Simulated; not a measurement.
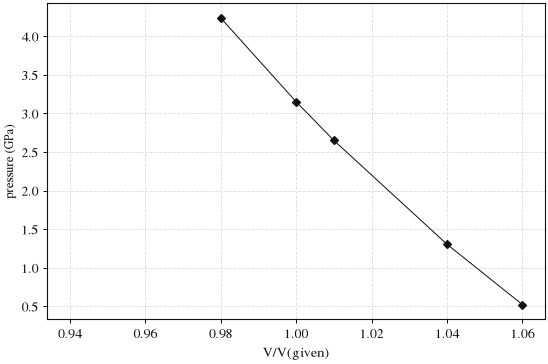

The figure shows the pressure against V/V(given) for InSb, space group F-43m (No. 216).

The given structure:
```cif
data_structure
_symmetry_space_group_name_H-M 'P 1'
_symmetry_Int_Tables_number 1
_cell_length_a 4.5808
_cell_length_b 4.5808
_cell_length_c 4.5808
_cell_angle_alpha 60.000
_cell_angle_beta 60.000
_cell_angle_gamma 60.000
_cell_volume 67.97
loop_
_atom_site_label
_atom_site_type_symbol
_atom_site_fract_x
_atom_site_fract_y
_atom_site_fract_z
_atom_site_occupancy
In1 In 0.00000 0.00000 0.00000 1
Sb1 Sb 0.75000 0.75000 0.75000 1
```

Calculation: periodic Kohn-Sham DFT of a crystal at fixed atoms, scaled to the stated factor times the given cell; pressure positive in compression. Level: PBE.

```csv
setting,value
method,all-electron PAW
relativity,scalar
k mesh,10×10×10
occupations,Fermi–Dirac
smearing width,0.03 eV
nucleus,Gaussian
```

V(given) is 33.98 Å³/atom.

The points at V/V(given) 0.9400 and 0.9405 are left out of the plot. What values does the calculation give there?

| V/V(given) | pressure (GPa) |
| --- | --- |
| 0.9400 | 6.783 |
| 0.9405 | 6.748 |

Note: no spin-orbit coupling on heavy atoms; small gap, it may come from the mesh; the volumes run don't bracket the minimum of the energy, so any equilibrium value is extrapolated.

Run times: 7 timed runs behind this (inputs of 2 atoms) took 5.4 to 14 s of wall time each (median 6.5 s), on one thread of Intel Xeon 6975P-C (Granite Rapids) or Intel Xeon Platinum 8488C (Sapphire Rapids). Launch command of the longest: `dft run input.yaml --threads 1 --pin off --max-ram 2048MiB --backend cpu --events-out ev --progress --plain --runs-dir out`. The hosts were shared, so the times are rough. The program was a development build.
